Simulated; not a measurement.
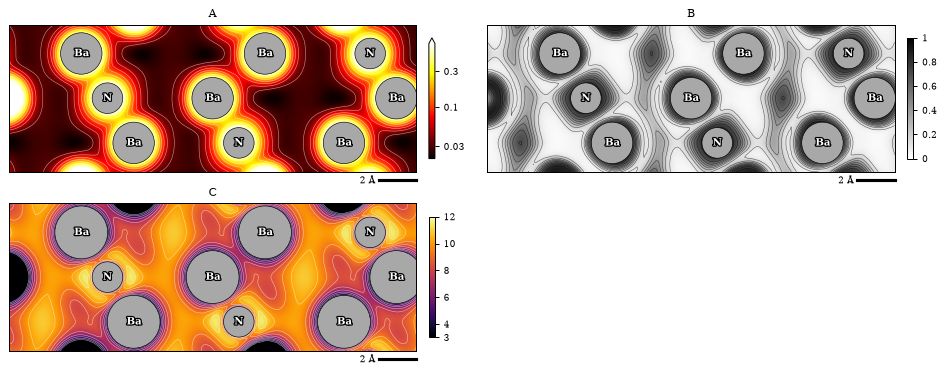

Ba$_{2}$N: 3 fields on the (110) plane of the conventional cell, with unlabelled colour scales. Grey discs cover the atomic cores.

Space group R-3m; computed without spin polarisation.

Method: DFT PBEsol, scalar-relativistic, plane waves, PAW.

Question: Match the panels to the quantities (electron localisation function, electrostatic potential energy of an electron and valence pseudo-density).

Answer: Panel A: valence pseudo-density. Panel B: electron localisation function. Panel C: electrostatic potential energy of an electron (low next to the atoms, rising into the space between them). From the grid: Ba–N (2.75 Å): the density is about 0.26 e/Å³ at the midpoint; the ELF is about 0.15 at the midpoint (no shared electron pair shows on this line).

Run time: the PBEsol single point behind this (3 atoms in its input) needed 79 s on one thread of Arm Neoverse V1, with a peak memory of 0.95 GiB. The host was shared with other jobs. The program was a development build.
